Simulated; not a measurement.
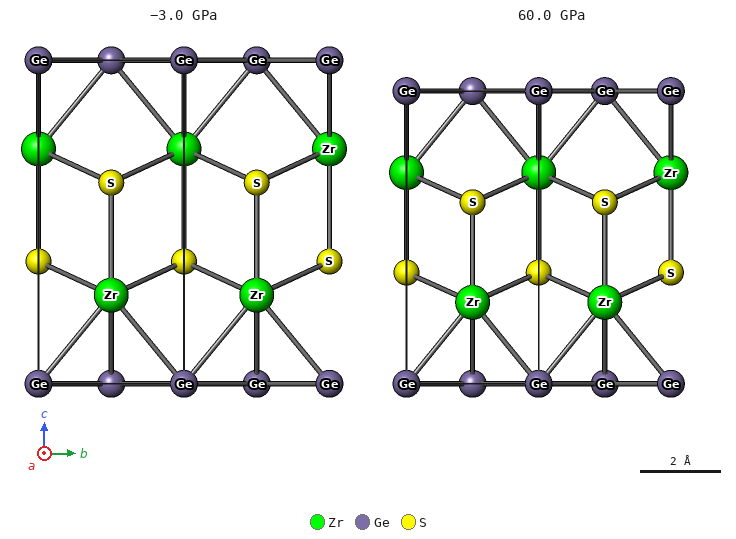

Solid ZrGeS (set up in P4/nmm), relaxed (cell and atoms) at several target pressures. The picture shows the first and the last member. The picture is a ball-and-stick view of the cell of the calculation, repeated 1 × 2 × 1 with one cell outlined, seen along the a axis.

Computed with an electronic-structure code: DFT r2SCAN, scalar-relativistic, plane waves, PAW. Settings: plane-wave cutoff 500 eV; k-point mesh 10 × 10 × 6; occupations gaussian; smearing width 0.1 eV; no spin polarisation; cell and atoms relaxed; force threshold 0.008 eV/Å.

```json
{"pressure (GPa)": "−3.0", "volume (Å³/atom)": "18.268", "a (Å)": "3.667", "c (Å)": "8.152"}
{"pressure (GPa)": "0.0", "volume (Å³/atom)": "17.813", "a (Å)": "3.637", "c (Å)": "8.078"}
{"pressure (GPa)": "3.0", "volume (Å³/atom)": "17.418", "a (Å)": "3.611", "c (Å)": "8.016"}
{"pressure (GPa)": "8.0", "volume (Å³/atom)": "16.848", "a (Å)": "3.571", "c (Å)": "7.925"}
{"pressure (GPa)": "15.0", "volume (Å³/atom)": "16.188", "a (Å)": "3.525", "c (Å)": "7.816"}
{"pressure (GPa)": "30.0", "volume (Å³/atom)": "?", "a (Å)": "?", "c (Å)": "?"}
{"pressure (GPa)": "60.0", "volume (Å³/atom)": "13.648", "a (Å)": "3.332", "c (Å)": "7.376"}
```

Question: One row is withheld. What does the calculation give there?

Answer: Murnaghan's form V = V₀(1 + B′P/B₀)^(−1/B′), with V₀ = 17.813 Å³ from the row at zero pressure, fits the other rows with B₀ = 129 GPa and B′ = 3.88 (largest miss 0.016 Å³). At 30.0 GPa it gives 17.813 × (1 + 3.88 × 30.0/129)^(−1/3.88) = 15.092 Å³ per atom. The calculation gives 15.101 Å³/atom (a = 3.444 Å, c = 7.637 Å). The estimate is 0.009 Å³/atom too low. From the first member to the last: Zr–Zr 3.667 → 3.332 Å, S–Zr 2.837 → 2.521 Å, S–Zr 2.728 → 2.473 Å.

The whole series:

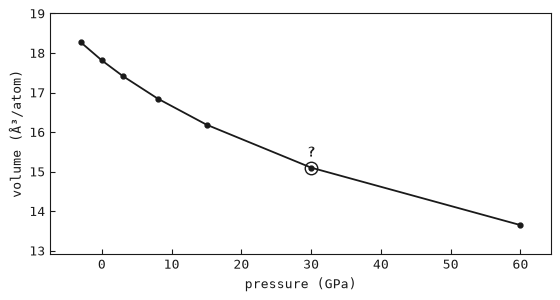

Whether another phase lies lower wasn't checked.

Run times: 7 of the runs behind this (inputs of 6 atoms) took 1.8 to 3 min of wall time each (median 2.6 min), on 1 to 2 threads of Arm Neoverse V1 or virtual AMD Turin (Zen 5). For example: r2SCAN cell relaxation, 2.9 min on 2 threads. Launch command of the longest: `dft run input.yaml --threads 1 --pin off --max-ram 2560MiB --backend cpu --events-out ev --progress --plain --runs-dir out`. The hosts were shared, and the program was a development build.
